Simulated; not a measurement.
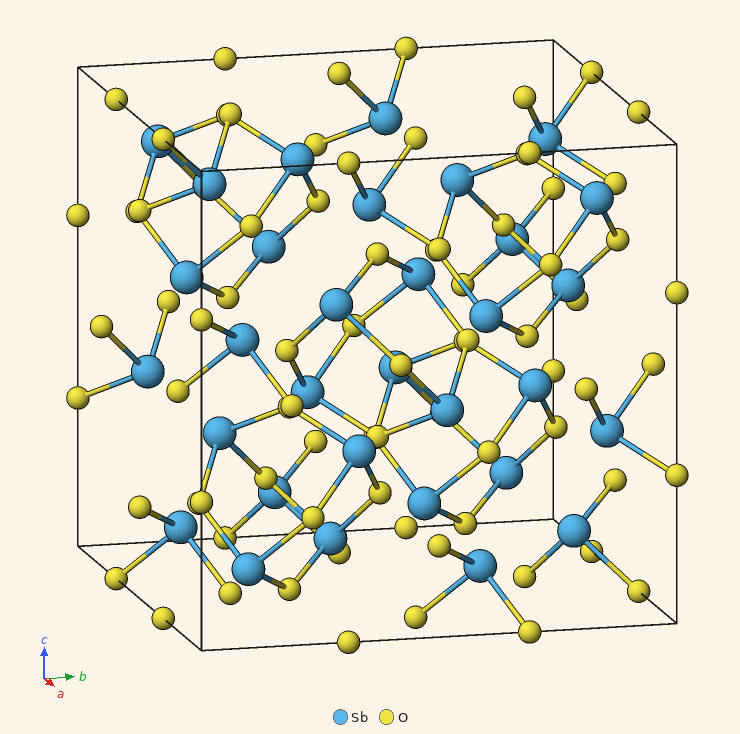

The crystal in a ball-and-stick representation, seen slightly off an axis. The conventional unit cell is outlined; an atom on or near a face, edge or corner is repeated at each equivalent position.

The composition is Sb2O3.

Question: What lies around Sb?

Answer: Three O in a trigonal pyramidal arrangement.

Question: Describe the coordination of O.

Answer: Two Sb in a bent arrangement.

Question: Does the bonding give isolated units, chains, sheets or a framework?

Answer: The bonds build separate Sb4O6 groups.

It goes back to a structure as deposited in the Crystallography Open Database. The atoms were relaxed in a fixed cell with DFT, PBE, plane-wave PAW, scalar-relativistic.

Timing: the run behind this (20 atoms in its input) needed 80 s of wall time on one thread of Arm Neoverse V1. The host was shared with other jobs. The program was a development build.
